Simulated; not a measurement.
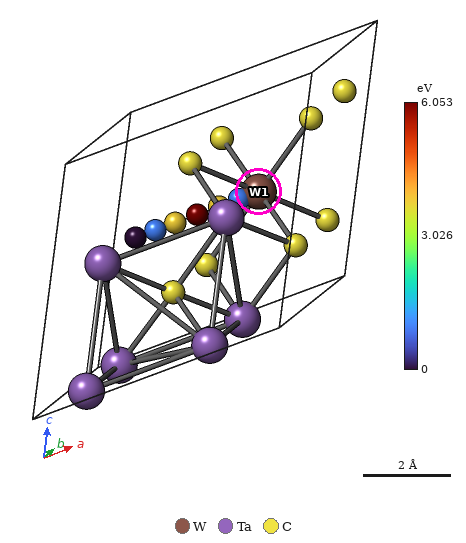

A search for the minimum-energy path of a defect cell of composition Ta$_{6}$WC$_{8}$ (15 atoms in the cell) by the nudged elastic band. Images are numbered from 0 (start) to 6 (end). The start is drawn whole; smaller spheres mark the moving atoms (W) in the later images, joined by lines and coloured by the energy of the image relative to the start. The picture is a ball-and-stick view of the reduced simulation cell (origin moved), seen slightly off an axis. The moving atom is ringed, with any periodic copies. Lengths and directions refer to the drawn axes. Bonds to atoms that aren't drawn are left out.

Theory: DFT PBEsol, scalar-relativistic, plane waves, PAW. Settings: plane-wave cutoff 420 eV; k-point mesh 5 × 5 × 5; Gaussian smearing 0.1 eV; 5 movable images; climbing image.

Describe the path and its energy.

Answer. The W atom travels furthest, 3.14 Å from end to end, along −a, on a straight line. At the highest image its nearest neighbour (C) is 1.90 Å away, against 2.20 Å at the start, and the surrounding atoms stand up to 0.32 Å off the mean of their end positions. The two ends have the same energy, and the highest point, image 3, lies 6.05 eV above the start. The band is converged.

Limits of the set-up: the periodic images lie only 6.3 Å apart, so the values are limited by the cell's size.

A run of the PBEsol path search behind this (15 atoms in its input) took 9.9 min (wall time) on 4 threads of Intel Xeon Platinum 8488C (Sapphire Rapids), with a peak memory of 2.9 GiB. The command was `dft run input.yaml --threads 4 --pin off --max-ram 8192MiB --backend cpu --events-out ev --progress --plain --runs-dir out`. The host was shared, and the program was a development build.
